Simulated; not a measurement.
S: geometry relaxation (part 2 of 2)

S (R-3, 6 atoms in the cell); DFT, PBE-D3(BJ), plane waves, PAW, no spin polarisation; cutoff 420 eV, 6×6×6 k-mesh, Fermi–Dirac smearing of 0.02 eV. The structure derives from a Materials Project entry.

Geometry of the input (Å; fractional positions):
```
5.4239  3.1315  1.4994
-5.4239  3.1315  1.4994
0.0000  -6.2630  1.4994
S  0.2449  0.1408  0.9093
S  0.9093  0.2449  0.1408
S  0.1408  0.9093  0.2449
S  0.7551  0.8592  0.0907
S  0.0907  0.7551  0.8592
S  0.8592  0.0907  0.7551
```

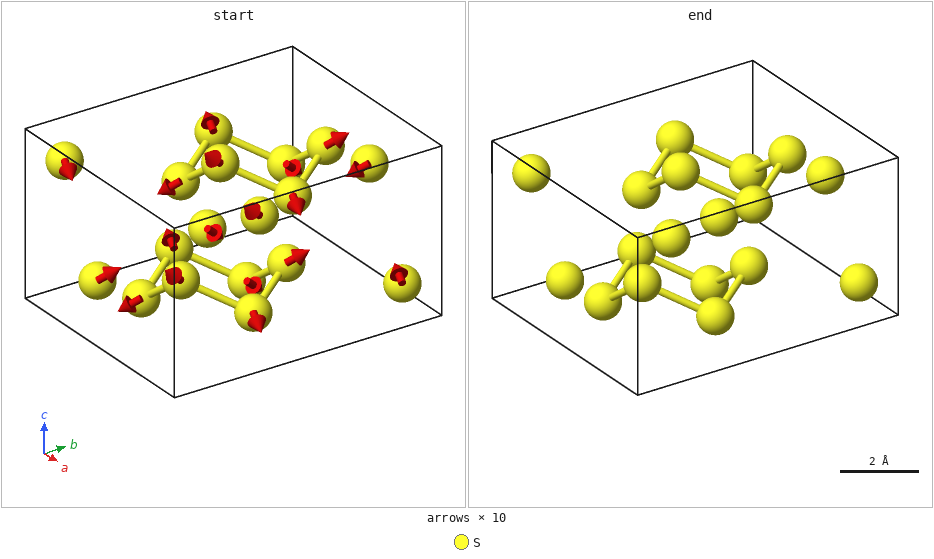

*Before (left) and after (right) the relaxation, at one scale (ball-and-stick view of the cell 3 times as large as that of the calculation, set on its symmetry axes, seen slightly off an axis). The red arrows give the displacements (without the part carried along by the change of the cell), magnified 10 times.*

The largest moves relative to the cell, 0.074 Å, are those of S1, S2, S3, S4, S5 and S6. The volume changes by −11.8 %, with a = b 10.848 → 10.571 Å (−2.6 %), c 4.498 → 4.178 Å (−7.1 %). Among the contacts that change: S1–S5 2.063 → 2.081 Å. The space group stays R-3 (No. 148). The energy falls by 78.4 meV per cell of the calculation in 6 geometry steps. Largest force component: 0.28 eV/Å at the start, 0.0018 eV/Å at the end. The pressure goes from 0.42 to 0.01 GPa. A last SCF at the same geometry on a re-selected plane-wave basis shifts the energy by +0.5 meV per cell of the calculation. (Atoms are counted from 1 in the order of the input.)

```
basis re-selected at this cell: Δ(F+E_penalty+E_count) = +4.694e-4 eV, ΔP = -0.001 GPa vs the last step (what re-selecting the basis moved, of the pressure what is left beyond the Pulay correction that the steps carried, after the strain that the cell walked since its last selection, with what the two solves' SCF thresholds leave and, on support functions, any second-order correction that the steps lacked; it is no measure of the basis error at this ecutwfc). This SCF's stress stands 1.38e-2 GPa from its target on what of the cell is left free (relax.cell.stress_tol is 5.00e-2 GPa) and its largest allowed force component is 1.81e-3 eV/Å (relax.f_tol is 5.00e-3 eV/Å): within both
SCF converged after 4 iterations
Free energy (F): -5413.308800 eV
Harris-Foulkes:  -5413.308800 eV  (|F-HF|=7.28e-12)
Internal energy: -5413.308800 eV  (E = F + TS)
E sigma→0 (E₀):  -5413.308800 eV
Fermi energy:    5.375124 eV
--- Per-component energies (eV) ---
  E_band       = -73.570840
  E_kinetic    = 636.903306
  E_local      = -893.126555  (includes V_loc(G=0)·N_el)
  E_nonlocal   = 174.010177
  E_hartree    = 279.465715
  E_xc         = -579.485882
  E_vxc        = -520.302775  (∫ρ·V_xc dr)
  E_paw        = -3601.614982  (= ΣΔE_a)
  E_vpaw       = -29.986376  (= ΣTr[D̂ρ^β])
  E_aug_tail   = 0.000009  (compensation charges beyond the density's cutoff)
  E_ewald      = -1427.876917
  E_disp       = -1.583669  (pairwise vdW)
  E_smearing   = -0.000000  (= −TS)
  E_closure    = 0.000000  (closes the sum)
  Σ components = -5413.308800   (vs F -5413.308800, Δ=0.00e0)
--- Forces (eV/Å), atoms counted from 1 ---
  atom   1  S      0.00007153     0.00180953     0.00007496
  atom   2  S     -0.00160286    -0.00084282     0.00007496
  atom   3  S      0.00153133    -0.00096671     0.00007496
  atom   4  S     -0.00007153    -0.00180953    -0.00007496
  atom   5  S      0.00160286     0.00084282    -0.00007496
  atom   6  S     -0.00153133     0.00096671    -0.00007496
  max |Σ_I F_I| component: 1.62e-17 eV/Å
--- Stress (GPa, compression-positive) ---
        0.013849      -0.000000       0.000000
        0.000000       0.013849       0.000000
        0.000000       0.000000      -0.000828
  P = ⅓ Tr σ = 0.0090 GPa (0.090 kbar)
--- Band table (eV; the first three rows and the last of 40) ---
  k-point 0: bands = ["-12.3846", "-10.3421", "-10.3421", "-7.3006", "-7.3006", "-4.5623", "-1.9152", "-1.6633", "-0.3243", "-0.3243", "1.4319", "1.4918", "1.4918", "3.1407", "3.4355", "3.4355", "3.5978", "3.5978", "6.6346", "6.6346", "7.7064", "7.7064", "7.9761", "8.0440"]
  k-point 1: bands = ["-12.3206", "-10.3837", "-10.3420", "-7.2894", "-7.2121", "-4.6249", "-1.8198", "-1.6485", "-0.6033", "-0.4374", "1.0413", "1.2589", "1.4418", "3.1185", "3.3082", "3.5932", "3.7526", "3.7990", "6.5823", "6.6384", "7.5111", "7.8961", "7.9554", "8.3718"]
  k-point 2: bands = ["-12.1815", "-10.4726", "-10.3419", "-7.2660", "-7.0282", "-4.7953", "-1.8020", "-1.5475", "-0.7496", "-0.5554", "0.3216", "0.9463", "1.2401", "2.8059", "3.3021", "3.4435", "3.7942", "4.0944", "6.6994", "6.9356", "7.2077", "8.1016", "8.1417", "8.4544"]
  k-point 39: bands = ["-11.9725", "-10.5457", "-10.5457", "-7.2236", "-7.2236", "-4.1154", "-1.9668", "-1.1297", "-1.1297", "-0.2542", "0.4654", "0.6180", "0.6180", "2.7316", "2.7316", "3.0979", "3.0979", "4.4542", "6.4158", "6.4158", "6.9736", "8.4289", "9.2269", "9.2269"]
--- Relaxed structure (7 steps of the walk, 7 accepted, 1 SCFs on fresh bases) ---
  F+E_penalty+E_count = -5413.30879971 eV   max|allowed force component| = 1.810e-3 eV/Å   (the final SCF, on the basis selected at the relaxed cell)
  cell:  # Å, volume = 134.7694 Å³
    - [5.285254690070435, 3.0514432180478974, 1.3927365218752932]
    - [-5.285254690070435, 3.0514432180478974, 1.3927365218752932]
    - [-3.8032671685998335e-18, -6.102886436095795, 1.3927365218752927]
  atoms:
    - { symbol: S, position: [0.26020595842824445, 0.14982684576204602, 0.9127960979246215] }
    - { symbol: S, position: [0.9127960979246212, 0.26020595842824445, 0.14982684576204602] }
    - { symbol: S, position: [0.14982684576204602, 0.9127960979246215, 0.26020595842824457] }
    - { symbol: S, position: [0.7397940415717557, 0.850173154237954, 0.08720390207537865] }
    - { symbol: S, position: [0.08720390207537859, 0.7397940415717554, 0.8501731542379538] }
    - { symbol: S, position: [0.850173154237954, 0.08720390207537843, 0.7397940415717554] }
```

### File rho_z.tsv
```
# z_ang	rho[e/angstrom^3]
# format = dft-planar-average/11
# lattice	5.285254690	3.051443218	1.392736522
# lattice	-5.285254690	3.051443218	1.392736522
# lattice	-0.000000000	-6.102886436	1.392736522
# sites	6
# site	16	0.583381723	-4.319499105	1.842352124
# site	16	3.449105095	2.664972945	1.842352124
# site	16	-4.032486818	1.654526161	1.842352124
# site	16	-0.583381723	4.319499105	2.335857441
# site	16	-3.449105095	-2.664972945	2.335857441
# site	16	4.032486818	-1.654526161	2.335857441
0.000000	4.007512e-1
0.139106	3.984573e-1
0.278213	3.921306e-1
0.417319	3.831954e-1
0.556426	3.733304e-1
0.695532	3.637668e-1
0.834638	3.548368e-1
0.973745	3.459618e-1
1.112851	3.360299e-1
1.251957	3.239437e-1
1.391064	3.090850e-1
1.530170	2.915103e-1
1.669277	2.718358e-1
1.808383	2.509299e-1
1.947489	2.296058e-1
2.086596	2.084549e-1
2.225702	1.878638e-1
2.364809	1.681741e-1
2.503915	1.498678e-1
2.643021	1.336474e-1
2.782128	1.203725e-1
2.921234	1.109116e-1
3.060340	1.059776e-1
3.199447	1.059776e-1
3.338553	1.109116e-1
3.477660	1.203725e-1
3.616766	1.336474e-1
3.755872	1.498678e-1
3.894979	1.681741e-1
4.034085	1.878638e-1
4.173192	2.084549e-1
4.312298	2.296058e-1
4.451404	2.509299e-1
4.590511	2.718358e-1
4.729617	2.915103e-1
4.868724	3.090850e-1
5.007830	3.239437e-1
5.146936	3.360299e-1
5.286043	3.459618e-1
5.425149	3.548368e-1
5.564255	3.637668e-1
5.703362	3.733304e-1
5.842468	3.831954e-1
5.981575	3.921306e-1
6.120681	3.984573e-1
```

### File v_z.tsv
```
# z_ang	v_es[eV]	v_tot[eV]
# format = dft-planar-average/11
# xc	pbe
# density_cutoff_ev	1680
# datasets	S=:simpson_from_first_knot:soft
# lattice	5.285254690	3.051443218	1.392736522
# lattice	-5.285254690	3.051443218	1.392736522
# lattice	-0.000000000	-6.102886436	1.392736522
# sites	6
# site	16	0.583381723	-4.319499105	1.842352124
# site	16	3.449105095	2.664972945	1.842352124
# site	16	-4.032486818	1.654526161	1.842352124
# site	16	-0.583381723	4.319499105	2.335857441
# site	16	-3.449105095	-2.664972945	2.335857441
# site	16	4.032486818	-1.654526161	2.335857441
0.000000	-8.199728e-1	-1.177051e1
0.139106	-7.668003e-1	-1.171485e1
0.278213	-6.329602e-1	-1.157214e1
0.417319	-4.703485e-1	-1.138349e1
0.556426	-3.217850e-1	-1.117034e1
0.695532	-1.978598e-1	-1.092976e1
0.834638	-7.288268e-2	-1.064296e1
0.973745	9.460071e-2	-1.028244e1
1.112851	3.500153e-1	-9.808055e0
1.251957	7.282571e-1	-9.185205e0
1.391064	1.238401e0	-8.407745e0
1.530170	1.867849e0	-7.491213e0
1.669277	2.586150e0	-6.468398e0
1.808383	3.348956e0	-5.391359e0
1.947489	4.108822e0	-4.317680e0
2.086596	4.829630e0	-3.286116e0
2.225702	5.498344e0	-2.309978e0
2.364809	6.117263e0	-1.401280e0
2.503915	6.686225e0	-5.863806e-1
2.643021	7.196894e0	1.114359e-1
2.782128	7.623755e0	6.734893e-1
2.921234	7.930606e0	1.075028e0
3.060340	8.091496e0	1.288039e0
3.199447	8.091496e0	1.288039e0
3.338553	7.930606e0	1.075028e0
3.477660	7.623755e0	6.734893e-1
3.616766	7.196894e0	1.114359e-1
3.755872	6.686225e0	-5.863806e-1
3.894979	6.117263e0	-1.401280e0
4.034085	5.498344e0	-2.309978e0
4.173192	4.829630e0	-3.286116e0
4.312298	4.108822e0	-4.317680e0
4.451404	3.348956e0	-5.391359e0
4.590511	2.586150e0	-6.468398e0
4.729617	1.867849e0	-7.491213e0
4.868724	1.238401e0	-8.407745e0
5.007830	7.282571e-1	-9.185205e0
5.146936	3.500153e-1	-9.808055e0
5.286043	9.460071e-2	-1.028244e1
5.425149	-7.288268e-2	-1.064296e1
5.564255	-1.978598e-1	-1.092976e1
5.703362	-3.217850e-1	-1.117034e1
5.842468	-4.703485e-1	-1.138349e1
5.981575	-6.329602e-1	-1.157214e1
6.120681	-7.668003e-1	-1.171485e1
```

### Trajectory as extended XYZ (Å, eV, eV/Å), 8 frames, from step=1 to step=8
```
6
Lattice="5.4239 3.1315 1.4994 -5.4239 3.1315 1.4994 0.0000 -6.2630 1.4994" Properties=species:S:1:pos:R:3:forces:R:3 step=1 energy=-5413.23085 pressure_GPa=0.42
S     0.5649   -4.4874    1.9417    0.0920   0.2678   0.2462
S     3.6037    2.7329    1.9417   -0.2779  -0.0542   0.2462
S    -4.1686    1.7545    1.9417    0.1859  -0.2136   0.2462
S    -0.5649    4.4874    2.5564   -0.0920  -0.2678  -0.2462
S    -3.6037   -2.7329    2.5564    0.2779   0.0542  -0.2462
S     4.1686   -1.7545    2.5564   -0.1859   0.2136  -0.2462
6
Lattice="5.2604 3.0371 1.4564 -5.2604 3.0371 1.4564 0.0000 -6.0742 1.4564" Properties=species:S:1:pos:R:3:forces:R:3 step=2 energy=-5413.29611 pressure_GPa=0.14
S     0.5737   -4.2866    1.8997    0.0176   0.0344   0.1381
S     3.4255    2.6402    1.8997   -0.0386  -0.0020   0.1381
S    -3.9992    1.6465    1.8997    0.0210  -0.0325   0.1381
S    -0.5737    4.2866    2.4694   -0.0176  -0.0344  -0.1381
S    -3.4255   -2.6402    2.4694    0.0386   0.0020  -0.1381
S     3.9992   -1.6465    2.4694   -0.0210   0.0325  -0.1381
6
Lattice="5.2326 3.0210 1.4235 -5.2326 3.0210 1.4235 0.0000 -6.0421 1.4235" Properties=species:S:1:pos:R:3:forces:R:3 step=3 energy=-5413.30360 pressure_GPa=0.18
S     0.5766   -4.2651    1.8816    0.0096   0.0359  -0.0572
S     3.4054    2.6319    1.8816   -0.0359  -0.0097  -0.0572
S    -3.9820    1.6332    1.8816    0.0263  -0.0263  -0.0572
S    -0.5766    4.2651    2.3888   -0.0096  -0.0359   0.0572
S    -3.4054   -2.6319    2.3888    0.0359   0.0097   0.0572
S     3.9820   -1.6332    2.3888   -0.0263   0.0263   0.0572
6
Lattice="5.2600 3.0368 1.4137 -5.2600 3.0368 1.4137 0.0000 -6.0737 1.4137" Properties=species:S:1:pos:R:3:forces:R:3 step=4 energy=-5413.30760 pressure_GPa=-0.07
S     0.5782   -4.2903    1.8669    0.0003  -0.0104  -0.0340
S     3.4264    2.6459    1.8669    0.0089   0.0054  -0.0340
S    -4.0046    1.6444    1.8669   -0.0091   0.0050  -0.0340
S    -0.5782    4.2903    2.3743   -0.0003   0.0104   0.0340
S    -3.4264   -2.6459    2.3743   -0.0089  -0.0054   0.0340
S     4.0046   -1.6444    2.3743    0.0091  -0.0050   0.0340
6
Lattice="5.2810 3.0490 1.3964 -5.2810 3.0490 1.3964 0.0000 -6.0979 1.3964" Properties=species:S:1:pos:R:3:forces:R:3 step=5 energy=-5413.30913 pressure_GPa=-0.09
S     0.5818   -4.3126    1.8462   -0.0033  -0.0192  -0.0102
S     3.4440    2.6601    1.8462    0.0183   0.0067  -0.0102
S    -4.0257    1.6525    1.8462   -0.0150   0.0124  -0.0102
S    -0.5818    4.3126    2.3431    0.0033   0.0192   0.0102
S    -3.4440   -2.6601    2.3431   -0.0183  -0.0067   0.0102
S     4.0257   -1.6525    2.3431    0.0150  -0.0124   0.0102
6
Lattice="5.2872 3.0526 1.3927 -5.2872 3.0526 1.3927 0.0000 -6.1052 1.3927" Properties=species:S:1:pos:R:3:forces:R:3 step=6 energy=-5413.30926 pressure_GPa=-0.04
S     0.5829   -4.3210    1.8422   -0.0009  -0.0056  -0.0033
S     3.4506    2.6653    1.8422    0.0053   0.0020  -0.0033
S    -4.0335    1.6557    1.8422   -0.0044   0.0036  -0.0033
S    -0.5829    4.3210    2.3360    0.0009   0.0056   0.0033
S    -3.4506   -2.6653    2.3360   -0.0053  -0.0020   0.0033
S     4.0335   -1.6557    2.3360    0.0044  -0.0036   0.0033
6
Lattice="5.2853 3.0514 1.3927 -5.2853 3.0514 1.3927 0.0000 -6.1029 1.3927" Properties=species:S:1:pos:R:3:forces:R:3 step=7 energy=-5413.30927 pressure_GPa=0.01
S     0.5834   -4.3195    1.8424    0.0000   0.0017   0.0000
S     3.4491    2.6650    1.8424   -0.0015  -0.0008   0.0000
S    -4.0325    1.6545    1.8424    0.0015  -0.0009   0.0000
S    -0.5834    4.3195    2.3359    0.0000  -0.0017   0.0000
S    -3.4491   -2.6650    2.3359    0.0015   0.0008   0.0000
S     4.0325   -1.6545    2.3359   -0.0015   0.0009   0.0000
6
Lattice="5.2853 3.0514 1.3927 -5.2853 3.0514 1.3927 0.0000 -6.1029 1.3927" Properties=species:S:1:pos:R:3:forces:R:3 step=8 energy=-5413.30880 pressure_GPa=0.01
S     0.5834   -4.3195    1.8424    0.0001   0.0018   0.0001
S     3.4491    2.6650    1.8424   -0.0016  -0.0008   0.0001
S    -4.0325    1.6545    1.8424    0.0015  -0.0010   0.0001
S    -0.5834    4.3195    2.3359   -0.0001  -0.0018  -0.0001
S    -3.4491   -2.6650    2.3359    0.0016   0.0008  -0.0001
S     4.0325   -1.6545    2.3359   -0.0015   0.0010  -0.0001
```

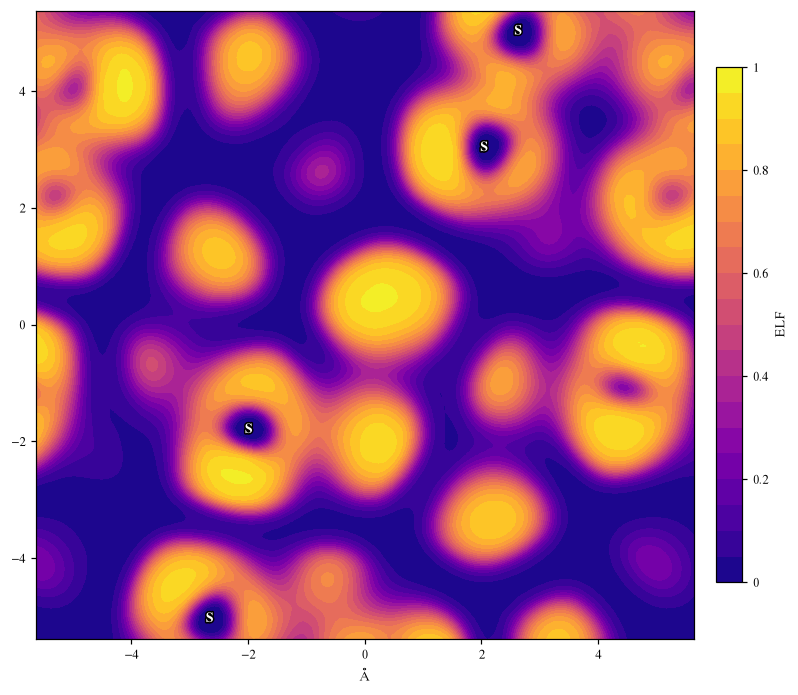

*ELF on the (011) plane of the conventional cell.*

Atoms in the plane: S. In a PAW calculation such maps are meaningful between the atoms, not at the nuclei.

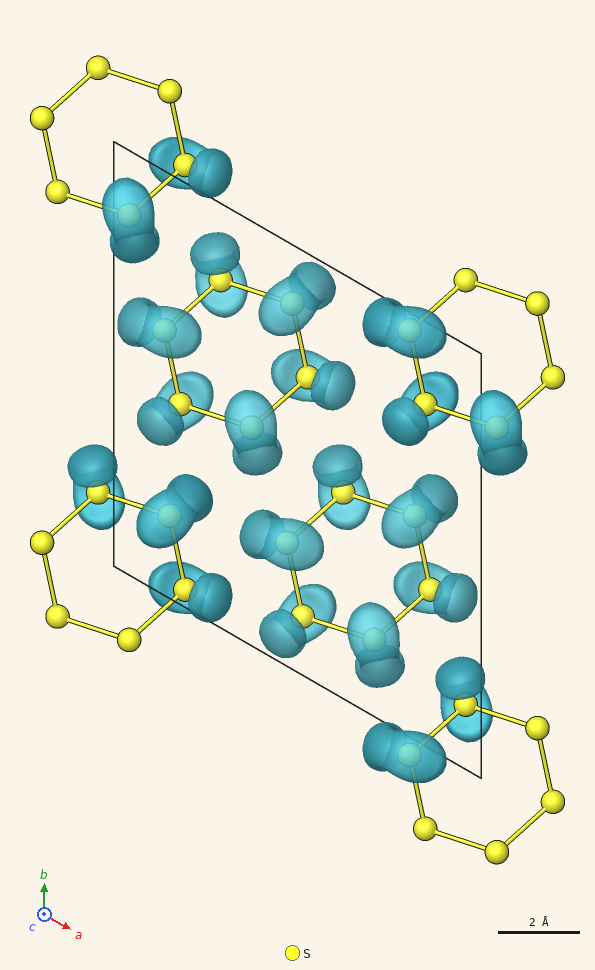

*Isosurface of the ELF at 0.85 (cyan), seen along the c axis. Only the valence region is drawn (cores and ρ < 0.01 e/Å³ removed). Sticks mark near contacts. The outline is the cell set on symmetry axes.*

Values along some short contacts:

### Summary

```json
{"quantity": "outcome", "value": "converged"}
{"quantity": "space group (tolerance 0.01 Å)", "value": "R-3 (148)"}
{"quantity": "electrons treated", "value": "36"}
{"quantity": "free energy", "value": "−5413.3088 eV"}
{"quantity": "Fermi energy", "value": "5.375 eV"}
{"quantity": "gap on the k-point mesh", "value": "1.87 eV"}
{"quantity": "pressure", "value": "0.01 GPa"}
{"quantity": "final volume", "value": "134.77 Å³"}
{"quantity": "largest force (length of the vector) at the end", "value": "0.002 eV/Å"}
{"quantity": "final cell", "value": "a = 6.260 Å, b = 6.260 Å, c = 6.260 Å, α = 115.20°, β = 115.20°, γ = 115.20°"}
{"quantity": "wall time", "value": "12 s (CPU time 45 s)"}
{"quantity": "peak memory", "value": "0.56 GiB"}
```

Hardware used: 4 threads of AMD EPYC 7R43 (Zen 3). The host was shared with other jobs. The program was a development build.
